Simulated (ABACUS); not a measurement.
## Energy of LiBr along an even scaling of the cell

System: LiBr (Fm-3m, 2 atoms in the cell).
Method: Kohn-Sham DFT of a periodic cell, PBEsol, PseudoDojo NC SR 0.4.1 PBEsol standard, no spin polarisation (ABACUS 3.10.1).

The 7 runs differ only in the geometry, by an even scaling of the cell at fixed fractional positions. The structure derives from an entry of the Crystallography Open Database.

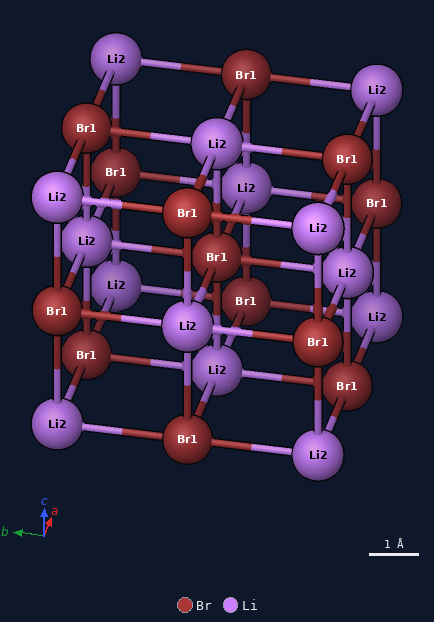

Figure 1. The structure of run 4 (ball-and-stick view of the cell 4 times as large as that of the calculation, set on its symmetry axes, seen at an oblique angle; atoms are numbered from 1 in the order of the input). An atom can appear more than once, as a periodic image.

### Input file of run 4
```
INPUT_PARAMETERS
suffix              LiBr
calculation         scf
basis_type          pw
pseudo_dir          ./
symmetry            1
dft_functional      pbesol
ecutwfc             74
pseudo_rcut         7
nspin               1
nbands              9
ks_solver           dav
smearing_method     fd
smearing_sigma      0.00367493
scf_thr             1e-08
scf_nmax            100
mixing_type         broyden
mixing_beta         0.7
cal_force           1
cal_stress          1
kpar                4
```

### File STRU of run 4
```
ATOMIC_SPECIES
Br 79.9040 Br.upf
Li 6.9400 Li.upf

LATTICE_CONSTANT
1.8897261246

LATTICE_VECTORS
0.0000000000 2.7506500000 2.7506500000
2.7506500000 0.0000000000 2.7506500000
2.7506500000 2.7506500000 0.0000000000

ATOMIC_POSITIONS
Direct

Br
0.0
1
0.5000000000 0.5000000000 0.5000000000 1 1 1

Li
0.0
1
0.0000000000 0.0000000000 0.0000000000 1 1 1
```

### File KPT of run 4
```
K_POINTS
0
Gamma
8 8 8 0 0 0
```

Command:
```bash
OMP_NUM_THREADS=1 mpirun -np 4 abacus > log
```

Lattice vectors (Å) and fractional positions of run 4:
```
   0.000000    2.750650    2.750650
   2.750650    0.000000    2.750650
   2.750650    2.750650    0.000000
Br  0.500000  0.500000  0.500000
Li  0.000000  0.000000  0.000000
```

Run 5 differs from it as follows:
```diff
-0.0000000000 2.7506500000 2.7506500000
-2.7506500000 0.0000000000 2.7506500000
-2.7506500000 2.7506500000 0.0000000000
+0.0000000000 2.7688667561 2.7688667561
+2.7688667561 0.0000000000 2.7688667561
+2.7688667561 2.7688667561 0.0000000000
```

### Results, with one run withheld

```tsv
run	volume per atom (Å³)	free energy per atom, from the lowest run given (meV)	pressure (GPa)	gap on the mesh (eV)
1	19.563	0.08	0.33	5.04
2	19.979	0.00	−0.28	4.94
3	20.395	1.42	−0.82	4.85
4	20.812	4.17	−1.31	4.77
5	21.228	?	?	?
6	21.644	13.13	−2.13	4.60
7	22.060	19.10	−2.47	4.53
```

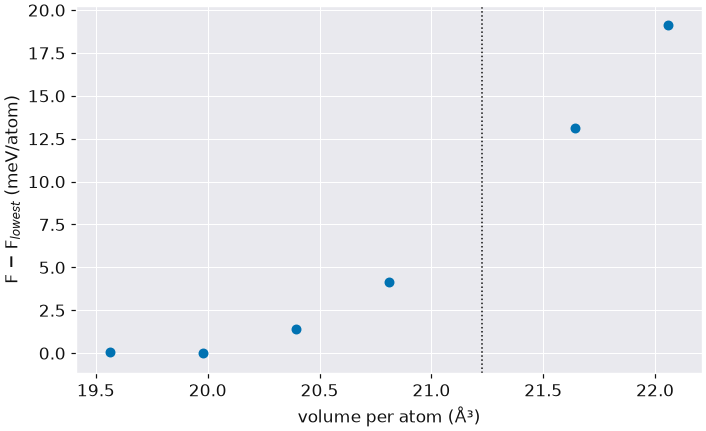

Figure 2. Free energy per atom of the runs given; the dotted line marks run 5.

Estimate the energy of run 5 from the others.

A cubic polynomial in V^(−2/3) (the Birch–Murnaghan form), fitted to the 6 runs given, misses them by under 0.01 meV per atom. With x = V^(−2/3) − 0.13260 Å⁻², it reads F = 3.3836 − 1731 x + 2.1063e+05 x² + 2.273e+05 x³ (meV per atom). At run 5 it gives 8.12 meV per atom, and the run itself gives 8.12. The slope of the fit gives a pressure −dF/dV of −1.73 GPa there, and the run prints −1.74 GPa. The fit has its minimum at 19.789 Å³ per atom, where V d²F/dV² gives 28.7 GPa: the bulk modulus at this level, since symmetry fixes the shape and the positions. The gap on the mesh goes, without turning, from 5.04 eV in run 1 to 4.53 eV in run 7; run 5 has 4.68 eV. These are gaps of this functional on this mesh, which can miss the band edges; they aren't the measured gap.

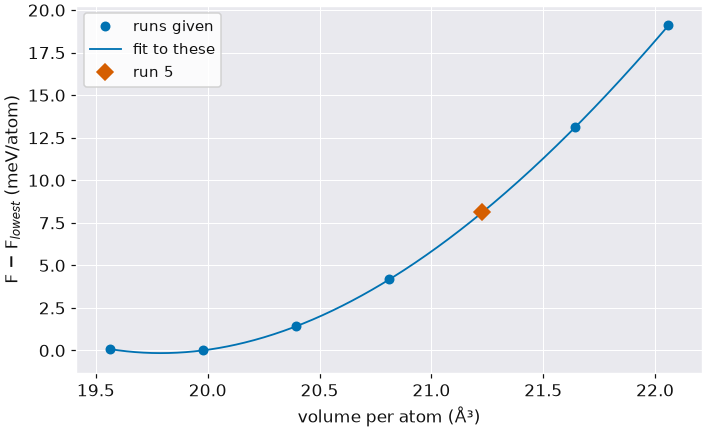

Figure 3. The fit and the withheld run.

### Some lines of the output (run 5)
```
[...]
                          Volume (Bohr^3) = 286.505
                             Volume (A^3) = 42.4557
 E_Fermi        0.2783100382         3.7866023302
 E_Fermi        0.2661108259         3.6206235311
 E_Fermi        0.2626108886         3.5730044411
 E_Fermi        0.2618242061         3.5623010776
 E_Fermi        0.2619774630         3.5643862442
 E_KS(sigma->0) -45.9683547994       -625.4315529568
 E_Fermi        0.2620262906         3.5650505782
 final etot is -625.43155296 eV
 EFERMI = 3.5650505782 eV
 TOTAL-PRESSURE: -17.393673 KBAR
 !FINAL_ETOT_IS -625.4315529568081047 eV
```

Run times: 7 timed runs behind this (PBEsol equation of state; inputs of 2 atoms) took 5.9 to 6.3 s of wall time each (median 6.2 s), on 4 MPI ranks of Intel Xeon Platinum 8259CL (Skylake/Cascade Lake). The hosts were shared with other jobs.
